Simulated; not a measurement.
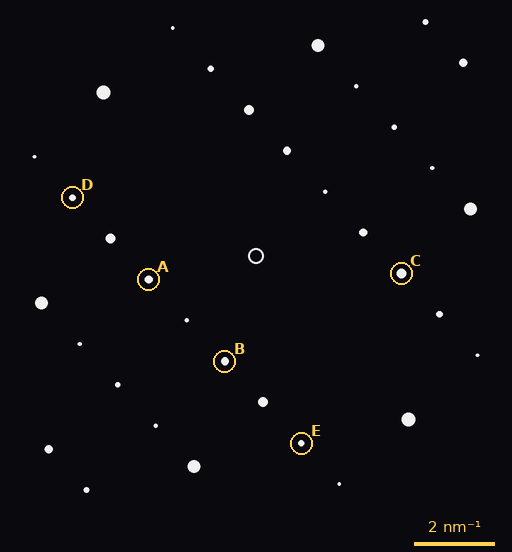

Computed electron diffraction pattern, 80 kV, single scattering only, B = 1 Å². The zone axis points towards the electron source and the pattern is seen from the source side.

Ge, space group P4_32_12 (No. 96), a = 5.936 Å, c = 7.094 Å. Structure: the end point of a relaxation with DFT, r2SCAN, plane waves (500 eV) with PAW, scalar-relativistic.

```cif
data_structure
_symmetry_space_group_name_H-M 'P4_32_12'
_symmetry_Int_Tables_number 96
_cell_length_a 5.9364
_cell_length_b 5.9364
_cell_length_c 7.0938
_cell_angle_alpha 90.000
_cell_angle_beta 90.000
_cell_angle_gamma 90.000
_cell_volume 250.00
loop_
_atom_site_label
_atom_site_type_symbol
_atom_site_symmetry_multiplicity
_atom_site_Wyckoff_symbol
_atom_site_fract_x
_atom_site_fract_y
_atom_site_fract_z
_atom_site_occupancy
Ge1 Ge 4 a 0.08485 0.08485 0.00000 1
Ge2 Ge 8 b 0.16983 0.37384 0.24637 1
```

Spot A is indexed -1 1 -1 and spot B -1 1 1.

**Give hkl for C, D, E.**

C = −(3/2)A + (1/2)B = 1 -1 2 (d = 2.709 Å). D = 2A − B = -1 1 -3 (d = 2.060 Å). E = −A + 2B = -1 1 3 (d = 2.060 Å).

**Find the zone axis.**

The cross product of A and B is parallel to [110]; every spot obeys hu + kv + lw = 0.

**What are the spacings of A and B and the angle between them?**

d(A) = 3.613 Å, d(B) = 3.613 Å, and the angle is 61.2°.

Cost: the r2SCAN relaxation behind this (12 atoms in its input) took 2.2 min on 2 threads (processor not recorded). The program was a development build.
